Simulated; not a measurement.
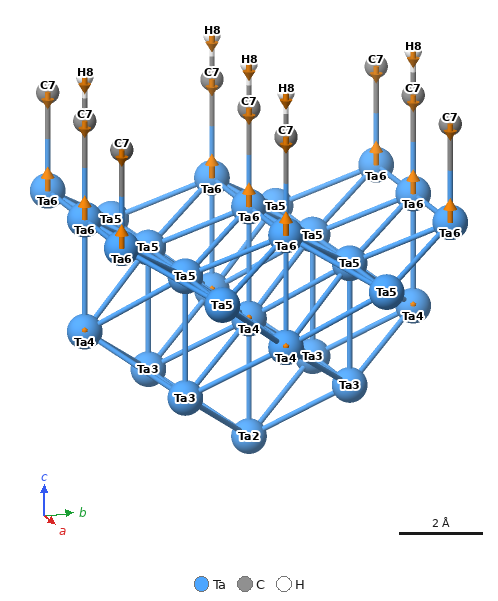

This is a constrained relaxation of a slab of composition Ta6HC (cut from the Fm-3m phase). The starting structure is drawn; orange arrows show the displacements, 2 times their true length.

A ball-and-stick model of the atoms within 5.8 Å of the atom that moves most (axes of the 3 × 2 repeat of the cell, outlined in the plane, without the vacuum), seen slightly off an axis.

Case: CH put at a top Ta site. The slab is the (1 1 0) face of Ta with CH on it. 3 atoms are held fixed.

These are results of DFT PBEsol, scalar-relativistic, plane waves, PAW, not measurements. Settings: plane-wave cutoff 420 eV; k-point mesh 10 × 7 × 1; occupations gaussian; smearing width 0.1 eV; no spin polarisation; dipole correction; atoms relaxed in a fixed cell; force threshold 0.03 eV/Å; at most 70 steps.

Question: What happened in the run?

Answer: The atom that moves furthest is Ta6 (0.31 Å along the normal (+c)). Largest moves by element: Ta 0.31 Å, H 0.21 Å, C 0.21 Å. The cell doesn't change. Some distances before and after: Ta6–C7 2.460 → 1.941 Å, Ta4–Ta6 2.801 → 3.052 Å, Ta5–Ta6 2.833 → 2.958 Å, Ta2–Ta4 2.937 → 2.992 Å. The energy falls by 1.486 eV per cell of the calculation in 5 accepted moves (6 points after the start). The largest force component left free by the constraints goes from 4.3 to 0.0085 eV/Å. 1 step only repeated the SCF at the same geometry. Cost: 64 s on 2 threads of Intel(R) Xeon(R) 6975P-C (Granite Rapids) (shared host), peak memory 0.79 GiB.

Limits of the set-up: the periodic images lie only 3.0 Å apart, so the values are limited by the cell's size.
